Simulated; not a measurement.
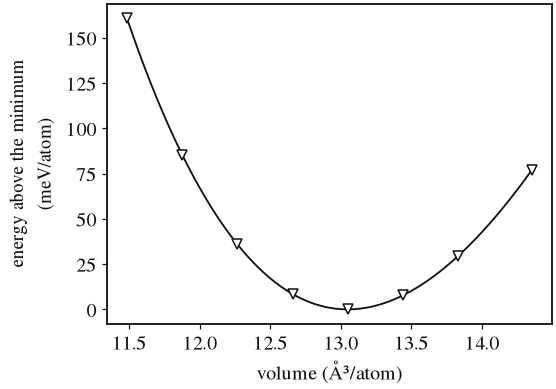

The picture above shows the energy above the minimum against volume.

How it was computed, with an electronic-structure code: third-order Birch-Murnaghan fit to density functional energies at scaled volumes of the given relaxed cell, shape and atoms relaxed at each volume (as far as symmetry leaves them free); energies count from the fitted minimum; plane waves with PAW datasets, Γ-centred k mesh. Level: PBE, no spin polarisation.

> For which of these solids was it computed?
A. GaP, F-43m (No. 216)
B. Cr, Im-3m (No. 229)
C. ZrC, Fm-3m (No. 225)

C, ZrC: energy above the minimum from 0.0 meV/atom to 160.8 meV/atom, V0 13.05 Å³/atom, B0 222 GPa. The others give: GaP, energy above the minimum from 0.0 meV/atom to 91.8 meV/atom, V0 20.87 Å³/atom, B0 76.7 GPa; Cr, energy above the minimum from 0.0 meV/atom to 167.2 meV/atom, V0 11.55 Å³/atom, B0 258 GPa.

For Cr, limits of the calculation: no spin polarisation, a magnetic state may lie lower.

Time and hardware: 24 of the runs behind this needed 1.4 to 21 s of wall time each (median 1.7 s), on one thread of Arm Neoverse V2 or Intel Xeon Platinum 8259CL (Skylake/Cascade Lake). The hosts were shared, and the program was a development build.
